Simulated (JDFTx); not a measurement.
# CaCl2 (P4_2/mnm) in JDFTx: reference runs

How does CaCl2 come out in PBEsol? The cell is run as given and disturbed.

All numbers are computed with JDFTx 1.7.0 (patched build); they aren't measurements. Logs are shortened: lines on timing, memory, paths and dates and some standing lists are left out, and cuts for length are marked. The log counts tension as positive stress, the text compression.

### 1 Starting point

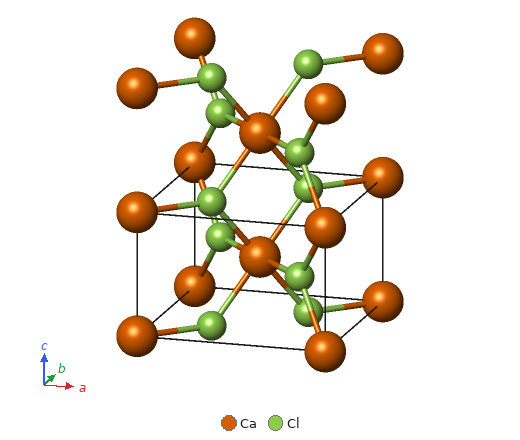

The structure, seen slightly off an axis (calcium orange, chlorine green).

The cell comes from a database or a generator and needn't be the stable form of this composition.

### 2 Single point, PBEsol

The input, CaCl2.in:

```
lattice \
   12.1041464334     0.0000000000     0.0000000000 \
    0.0000000000    12.1041464334     0.0000000000 \
    0.0000000000     0.0000000000     7.9072291168
coords-type Lattice
ion Ca     0.0000000000     0.0000000000     0.0000000000 1
ion Ca     0.5000000000     0.5000000000     0.5000000000 1
ion Cl     0.1967961300     0.8032038700     0.5000000000 1
ion Cl     0.3032038700     0.3032038700     0.0000000000 1
ion Cl     0.8032038700     0.1967961300     0.5000000000 1
ion Cl     0.6967961300     0.6967961300     0.0000000000 1

ion-species pseudo/Ca.upf
ion-species pseudo/Cl.upf
elec-cutoff 34 272
elec-ex-corr gga-PBEsol
kpoint-folding 4 4 7
elec-smearing Fermi 0.0018374661
elec-n-bands 32
electronic-SCF nIterations 100 energyDiffThreshold 1e-09
electronic-minimize nIterations 30 energyDiffThreshold 1e-7
converge-empty-states yes
forces-output-coords Cartesian

dump-name run.$VAR
dump End Ecomponents EigStats BandEigs Kpoints Forces Stress
```

Potentials or basis: PseudoDojo-SR-PBEsol-0.4.1-standard with smoothed tails.

Run with:

```sh
> jdftx -c 1 -i CaCl2.in -o CaCl2.out
```

The program printed:

```text
*************** JDFTx 1.7.0 (patched build) ***************

Input parsed successfully to the following command list (including defaults):
[... the input with its defaults ...]

---------- Setting up symmetries ----------

Found 16 point-group symmetries of the bravais lattice
Found 16 space-group symmetries with basis
Applied RMS atom displacement 1.37154e-16 bohrs to make symmetries exact.

---------- Initializing the Grid ----------
R =
[      12.1041            0            0  ]
[            0      12.1041            0  ]
[            0            0      7.90723  ]
unit cell volume = 1158.49
G =
[   0.519094          0          0  ]
[          0   0.519094          0  ]
[          0          0   0.794613  ]
Minimum fftbox size, Smin = [  92  92  60  ]
Chosen fftbox size, S = [  96  96  60  ]

---------- Initializing tighter grid for wavefunction operations ----------
R =
[      12.1041            0            0  ]
[            0      12.1041            0  ]
[            0            0      7.90723  ]
unit cell volume = 1158.49
G =
[   0.519094          0          0  ]
[          0   0.519094          0  ]
[          0          0   0.794613  ]
Minimum fftbox size, Smin = [  64  64  44  ]
Chosen fftbox size, S = [  64  64  48  ]

---------- Exchange Correlation functional ----------
Initalized PBEsol GGA exchange.
Initalized PBEsol GGA correlation.

---------- Setting up pseudopotentials ----------
Width of ionic core gaussian charges (only for fluid interactions / plotting) set to 0

Reading pseudopotential file 'pseudo/Ca.upf':
  'Ca' pseudopotential, 'PBESOL' functional
  Generated using ONCVPSP code by D. R. Hamann
  10 valence electrons, 3 orbitals, 6 projectors, 1001 radial grid points, with lMax = 2
    3S    l: 0   occupation:  2.0   eigenvalue: -1.725673
    3P    l: 1   occupation:  6.0   eigenvalue: -1.027123
    4S    l: 0   occupation:  2.0   eigenvalue: -0.138355
  Core radius for overlap checks: 1.78 bohrs.

Reading pseudopotential file 'pseudo/Cl.upf':
  'Cl' pseudopotential, 'PBESOL' functional
  Generated using ONCVPSP code by D. R. Hamann
  7 valence electrons, 2 orbitals, 6 projectors, 1001 radial grid points, with lMax = 2
    3S    l: 0   occupation:  2.0   eigenvalue: -0.757712
    3P    l: 1   occupation:  5.0   eigenvalue: -0.314633
  Core radius for overlap checks: 1.71 bohrs.

Initialized 2 species with 6 total atoms.

Folded 1 k-points by 4x4x7 to 112 k-points.

---------- Setting up k-points, bands, fillings ----------
Reduced to 24 k-points under symmetry.
Computing the number of bands and number of electrons
[... 23 lines left out ...]
	FillingsUpdate:  mu: +0.169967827  nElectrons: 48.000000
LCAOMinimize: Iter:   5  F: -134.0936690414596626  |grad|_K:  8.847e-09  alpha:  8.140e-01  linmin: -6.010e-03  cgtest:  2.105e-02
LCAOMinimize: Converged (|Delta F|<1.000000e-06 for 2 iters).

-------- Electronic minimization -----------
Will mix electronic density at each iteration.
	FillingsUpdate:  mu: +0.169967827  nElectrons: 48.000000
	FillingsUpdate:  mu: +0.166198490  nElectrons: 48.000000
SCF: Cycle:  0   F: -134.220790718573539   dF: -1.271e-01   |Residual|: 2.636e-01   |deigs|: 1.152e-01
	FillingsUpdate:  mu: +0.128702060  nElectrons: 48.000000
SCF: Cycle:  1   F: -134.321468502344743   dF: -1.007e-01   |Residual|: 9.041e-02   |deigs|: 3.537e-02
	FillingsUpdate:  mu: +0.100000000  nElectrons: 48.000000
SCF: Cycle:  2   F: -134.342525502001763   dF: -2.106e-02   |Residual|: 2.967e-02   |deigs|: 1.873e-02
	FillingsUpdate:  mu: +0.100000000  nElectrons: 48.000000
SCF: Cycle:  3   F: -134.345279495262560   dF: -2.754e-03   |Residual|: 1.235e-02   |deigs|: 8.307e-03
	FillingsUpdate:  mu: +0.100000000  nElectrons: 48.000000
SCF: Cycle:  4   F: -134.346352206256910   dF: -1.073e-03   |Residual|: 6.464e-03   |deigs|: 4.992e-03
	FillingsUpdate:  mu: +0.100000000  nElectrons: 48.000000
SCF: Cycle:  5   F: -134.346693120036093   dF: -3.409e-04   |Residual|: 2.528e-03   |deigs|: 1.978e-03
	FillingsUpdate:  mu: +0.100000000  nElectrons: 48.000000
SCF: Cycle:  6   F: -134.346829262748997   dF: -1.361e-04   |Residual|: 2.324e-03   |deigs|: 1.461e-03
	FillingsUpdate:  mu: +0.100000000  nElectrons: 48.000000
SCF: Cycle:  7   F: -134.346892889856576   dF: -6.363e-05   |Residual|: 1.103e-03   |deigs|: 1.357e-03
[... 33 lines left out ...]
SCF: Cycle: 24   F: -134.346935754306656   dF: +6.629e-08   |Residual|: 2.714e-04   |deigs|: 2.646e-04
	FillingsUpdate:  mu: +0.100000000  nElectrons: 48.000000
SCF: Cycle: 25   F: -134.346935885444367   dF: -1.311e-07   |Residual|: 1.577e-05   |deigs|: 1.536e-04
	FillingsUpdate:  mu: +0.100000000  nElectrons: 48.000000
SCF: Cycle: 26   F: -134.346935871885023   dF: +1.356e-08   |Residual|: 1.050e-04   |deigs|: 1.183e-04
	FillingsUpdate:  mu: +0.100000000  nElectrons: 48.000000
SCF: Cycle: 27   F: -134.346935890038935   dF: -1.815e-08   |Residual|: 3.036e-05   |deigs|: 1.241e-04
	FillingsUpdate:  mu: +0.100000000  nElectrons: 48.000000
SCF: Cycle: 28   F: -134.346935891010787   dF: -9.719e-10   |Residual|: 2.585e-05   |deigs|: 1.032e-04
	FillingsUpdate:  mu: +0.100000000  nElectrons: 48.000000
SCF: Cycle: 29   F: -134.346935892212713   dF: -1.202e-09   |Residual|: 8.524e-06   |deigs|: 1.077e-04
	FillingsUpdate:  mu: +0.100000000  nElectrons: 48.000000
SCF: Cycle: 30   F: -134.346935892345840   dF: -1.331e-10   |Residual|: 9.073e-06   |deigs|: 9.399e-05
	FillingsUpdate:  mu: +0.100000000  nElectrons: 48.000000
SCF: Cycle: 31   F: -134.346935892554939   dF: -2.091e-10   |Residual|: 7.642e-06   |deigs|: 1.113e-04
SCF: Converged (|Delta E|<1.000000e-09 for 2 iters).

Setting wave functions to eigenvectors of Hamiltonian
Converging empty states (this may take a while):
EmptyStates: None of the convergence criteria satisfied.
|deigs|: 1.129e-03

# Stress tensor in Cartesian coordinates [Eh/a0^3]:
[  3.42208e-05            0            0  ]
[            0  3.42208e-05            0  ]
[            0            0  4.43423e-05  ]

# Ionic positions in lattice coordinates:
ion Ca   0.000000000000000   0.000000000000000   0.000000000000000 1
ion Ca   0.500000000000000   0.500000000000000   0.500000000000000 1
ion Cl   0.196796130000000   0.803203870000000   0.500000000000000 1
ion Cl   0.303203870000000   0.303203870000000   0.000000000000000 1
ion Cl   0.803203870000000   0.196796130000000   0.500000000000000 1
ion Cl   0.696796130000000   0.696796130000000   0.000000000000000 1

# Forces in Cartesian coordinates:
force Ca  -0.000000000000000   0.000000000000000  -0.000000000000000 1
force Ca   0.000000000000000  -0.000000000000000   0.000000000000000 1
force Cl  -0.000749037498371   0.000749037498371   0.000000000000000 1
force Cl   0.000749037498371   0.000749037498371   0.000000000000000 1
force Cl   0.000749037498371  -0.000749037498371   0.000000000000000 1
force Cl  -0.000749037498371  -0.000749037498371   0.000000000000000 1

# Energy components:
   Eewald =      -90.4307422863914496
       EH =       33.8619972381291845
     Eloc =     -118.4489137658506621
      Enl =       15.4037242527676543
      Exc =      -32.3772819104259071
 Exc_core =        8.9013991945256716
       KE =       48.7428813846909534
-------------------------------------
     Etot =     -134.3469358925545407
       TS =        0.0000000000004022
-------------------------------------
        F =     -134.3469358925549386

IonicMinimize: Iter:   0  F: -134.346935892554939  |grad|_K:  4.994e-04
IonicMinimize: None of the convergence criteria satisfied after 0 iterations.

#--- Lowdin population analysis ---
# oxidation-state Ca +1.616 +1.616
# oxidation-state Cl -0.697 -0.697 -0.697 -0.697

Dumping 'run.eigStats' ...
	eMin: -1.349588 at state 0 ( [ +0.000000 +0.000000 +0.000000 ] spin 0 )
	HOMO: +0.058915 at state 0 ( [ +0.000000 +0.000000 +0.000000 ] spin 0 )
	mu  : +0.100000
	LUMO: +0.251206 at state 0 ( [ +0.000000 +0.000000 +0.000000 ] spin 0 )
	eMax: +0.331124 at state 23 ( [ +0.500000 +0.500000 +0.428571 ] spin 0 )
	HOMO-LUMO gap: +0.192291
	Optical gap  : +0.192291 at state 0 ( [ +0.000000 +0.000000 +0.000000 ] spin 0 )
WARNING: the last solve of the electrons (or of bands or displaced states from it) ended unconverged.
Done!
[note: mu as printed may lie anywhere between the filled and the empty levels]
```

Wall time 8 min (1 thread of Intel Xeon 6975P-C (Granite Rapids), shared host); peak memory 0.67 GiB.

Results:

- Free energy: -3655.7664 eV
- Pressure: -1.1 GPa
- Largest force: 0.054 eV/Å
- Band gap on the k mesh: 5.23 eV, direct
- Loewdin charges: Ca +1.62; Cl -0.70 e

Forces in eV/Å, atoms in the order of the input:
```
Ca   0.000  0.000  0.000
Ca   0.000  0.000  0.000
Cl  -0.039  0.039  0.000
Cl   0.039  0.039  0.000
Cl   0.039 -0.039  0.000
Cl  -0.039 -0.039  0.000
```

Stress tensor (GPa, compression positive):
```
-1.01  0.00  0.00
 0.00 -1.01  0.00
 0.00  0.00 -1.30
```

Caveat: the atomic charges don't sum to the cell's charge; the empty levels aren't tightly converged; an odd mesh through Γ misses points on the zone boundary, where band edges often lie.

### 3 Single point, PBEsol (atoms moved at random, drawn with an rms of 0.05 Å)

Changes to CaCl2.in since step 2:

```diff
@@ -5,8 +5,8 @@
 coords-type Lattice
-ion Ca     0.0000000000     0.0000000000     0.0000000000 1
-ion Ca     0.5000000000     0.5000000000     0.5000000000 1
-ion Cl     0.1967961300     0.8032038700     0.5000000000 1
-ion Cl     0.3032038700     0.3032038700     0.0000000000 1
-ion Cl     0.8032038700     0.1967961300     0.5000000000 1
-ion Cl     0.6967961300     0.6967961300     0.0000000000 1
+ion Ca     0.0057160000     0.0079290000     0.0055290000 1
+ion Ca     0.5021340000     0.5013370000     0.4915650000 1
+ion Cl     0.1937990000     0.8049430000     0.4930570000 1
+ion Cl     0.3105340000     0.2975190000     0.0005740000 1
+ion Cl     0.8035930000     0.1986960000     0.4986740000 1
+ion Cl     0.6965770000     0.6917570000    -0.0077380000 1
```

Potentials or basis: PseudoDojo-SR-PBEsol-0.4.1-standard with smoothed tails.

Run with:

```sh
> jdftx -c 1 -i CaCl2.in -o CaCl2.out
```

The program printed:

```text
*************** JDFTx 1.7.0 (patched build) ***************

Input parsed successfully to the following command list (including defaults):
[... the input with its defaults ...]

---------- Setting up symmetries ----------

Found 16 point-group symmetries of the bravais lattice
Found 1 space-group symmetries with basis
Applied RMS atom displacement 0 bohrs to make symmetries exact.

---------- Initializing the Grid ----------
R =
[      12.1041            0            0  ]
[            0      12.1041            0  ]
[            0            0      7.90723  ]
unit cell volume = 1158.49
G =
[   0.519094          0          0  ]
[          0   0.519094          0  ]
[          0          0   0.794613  ]
Minimum fftbox size, Smin = [  92  92  60  ]
Chosen fftbox size, S = [  96  96  60  ]

---------- Initializing tighter grid for wavefunction operations ----------
R =
[      12.1041            0            0  ]
[            0      12.1041            0  ]
[            0            0      7.90723  ]
unit cell volume = 1158.49
G =
[   0.519094          0          0  ]
[          0   0.519094          0  ]
[          0          0   0.794613  ]
Minimum fftbox size, Smin = [  64  64  44  ]
Chosen fftbox size, S = [  64  64  48  ]

---------- Exchange Correlation functional ----------
Initalized PBEsol GGA exchange.
Initalized PBEsol GGA correlation.

---------- Setting up pseudopotentials ----------
Width of ionic core gaussian charges (only for fluid interactions / plotting) set to 0
[... 128 lines left out ...]
	FillingsUpdate:  mu: +0.100000000  nElectrons: 48.000000
SCF: Cycle: 36   F: -134.346381167327763   dF: -6.916e-10   |Residual|: 4.322e-06   |deigs|: 6.439e-05
SCF: Converged (|Delta E|<1.000000e-09 for 2 iters).

Setting wave functions to eigenvectors of Hamiltonian
Converging empty states (this may take a while):
EmptyStates: None of the convergence criteria satisfied.
|deigs|: 1.133e-03

# Stress tensor in Cartesian coordinates [Eh/a0^3]:
[  3.08543e-05 -1.47393e-06 -3.94609e-06  ]
[ -1.47393e-06  3.18822e-05 -3.00749e-07  ]
[ -3.94609e-06 -3.00749e-07  3.88106e-05  ]

# Ionic positions in lattice coordinates:
ion Ca   0.005716000000000   0.007929000000000   0.005529000000000 1
ion Ca   0.502134000000000   0.501337000000000   0.491565000000000 1
ion Cl   0.193799000000000   0.804943000000000   0.493057000000000 1
ion Cl   0.310534000000000   0.297519000000000   0.000574000000000 1
ion Cl   0.803593000000000   0.198696000000000   0.498674000000000 1
ion Cl   0.696577000000000   0.691757000000000  -0.007738000000000 1

# Forces in Cartesian coordinates:
force Ca  -0.003588748217164  -0.003238165607186  -0.003058806812818 1
force Ca  -0.000768061495355   0.000648473629970   0.001413118561324 1
force Cl   0.000478801353205  -0.000550931869377   0.002130351923501 1
force Cl   0.001032654194325   0.002024953592555  -0.001571279040229 1
force Cl   0.001334649556015  -0.001095100456562   0.000837479651032 1
force Cl   0.001508482823027   0.002214143504680   0.000247905086385 1

# Energy components:
   Eewald =      -90.3568790023317376
       EH =       33.9409834359977793
     Eloc =     -118.6077034185392023
      Enl =       15.4039314408272272
      Exc =      -32.3800597803180352
 Exc_core =        8.9013990368534639
       KE =       48.7519471201831394
-------------------------------------
     Etot =     -134.3463811673273653
       TS =        0.0000000000003875
-------------------------------------
        F =     -134.3463811673277633

IonicMinimize: Iter:   0  F: -134.346381167327763  |grad|_K:  1.816e-03
IonicMinimize: None of the convergence criteria satisfied after 0 iterations.

#--- Lowdin population analysis ---
# oxidation-state Ca +1.617 +1.616
# oxidation-state Cl -0.698 -0.697 -0.697 -0.698

Dumping 'run.eigStats' ...
	eMin: -1.349645 at state 0 ( [ +0.000000 +0.000000 +0.000000 ] spin 0 )
	HOMO: +0.058817 at state 0 ( [ +0.000000 +0.000000 +0.000000 ] spin 0 )
	mu  : +0.100000
	LUMO: +0.251753 at state 0 ( [ +0.000000 +0.000000 +0.000000 ] spin 0 )
	eMax: +0.331227 at state 57 ( [ +0.500000 +0.500000 +0.428571 ] spin 0 )
	HOMO-LUMO gap: +0.192936
	Optical gap  : +0.192936 at state 0 ( [ +0.000000 +0.000000 +0.000000 ] spin 0 )
WARNING: the last solve of the electrons (or of bands or displaced states from it) ended unconverged.
Done!
[note: mu as printed may lie anywhere between the filled and the empty levels]
```

Run time: 18 min. Hardware: 1 thread of Intel Xeon 6975P-C (Granite Rapids), shared host; peak memory 1.4 GiB.

Results:

```yaml
Free_energy: -3655.7513 eV
Pressure: -1.0 GPa
Largest_force: 0.294 eV/Å
Band_gap_on_the_k_mesh: 5.25 eV, direct
Loewdin_charges: Ca +1.62; Cl -0.70 e
```

Forces in eV/Å, atoms in the order of the input:
```
Ca  -0.185 -0.167 -0.157
Ca  -0.039  0.033  0.073
Cl   0.025 -0.028  0.110
Cl   0.053  0.104 -0.081
Cl   0.069 -0.056  0.043
Cl   0.078  0.114  0.013
```

Caveat: the atomic charges don't sum to the cell's charge; the empty levels aren't tightly converged; an odd mesh through Γ misses points on the zone boundary, where band edges often lie.
